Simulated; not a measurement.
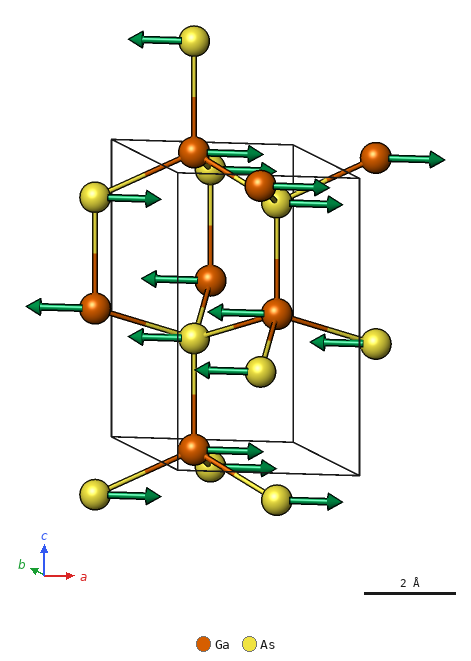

The lowest optical mode of a crystal of GaAs, space group P6₃mc (No. 186), at the zone centre. The green arrows give the relative displacements of the atoms. The picture is a ball-and-stick view of the cell of the calculation, seen slightly off an axis.

These are results of an electronic-structure code, DFT PBE, scalar-relativistic, plane waves, PAW, not measurements.

Input
```yaml
crystal:
  lattice:
    - [4.0493909415, 0.0, 0.0]
    - [-2.0246954708, 3.5068754252, 0.0]
    - [0.0, 0.0, 6.675399545]
  atoms:
    - { symbol: Ga, position: [0.3333333333, 0.6666666667, 0.9999519648] }
    - { symbol: Ga, position: [0.6666666667, 0.3333333333, 0.4999519648] }
    - { symbol: As, position: [0.3333333333, 0.6666666667, 0.3740480352] }
    - { symbol: As, position: [0.6666666667, 0.3333333333, 0.8740480352] }
basis:
  ecutwfc: 420
kpoints:
  mp_grid: { grid: [12, 12, 6] }
hamiltonian:
  xc: pbe
scf:
  occupations: { method: gaussian, width: 0.02 }
output:
  eigenvalues: true
phonons:
  method: dfpt
  eigenvectors: true
```

Launched with:
```bash
dft run input.yaml --threads 1 --pin off --max-ram 3072MiB --backend cpu --events-out ev --progress --plain --runs-dir out
```

Frequencies are those without the non-analytic (LO–TO) term.

**Is the structure stable against all modes at this point?**

Yes: this softest mode has a real frequency, and so have all others here. That speaks for this wave vector alone: the rest of the zone isn't judged here. This is the E₂ mode (doubly degenerate; one member of the set is drawn) at 56 cm⁻¹, the lowest optical level, Raman-active by symmetry. All motion is along a; atoms of one kind move against one another, with no net shift of any sublattice; it mainly bends the As–Ga bonds; the kinetic energy is shared as Ga 51 %, As 49 %.

The PBE phonon run behind this took 12 min (wall time) on one thread of Arm Neoverse V1, with a peak memory of 2.2 GiB. The host was shared with other jobs. The program was a development build.
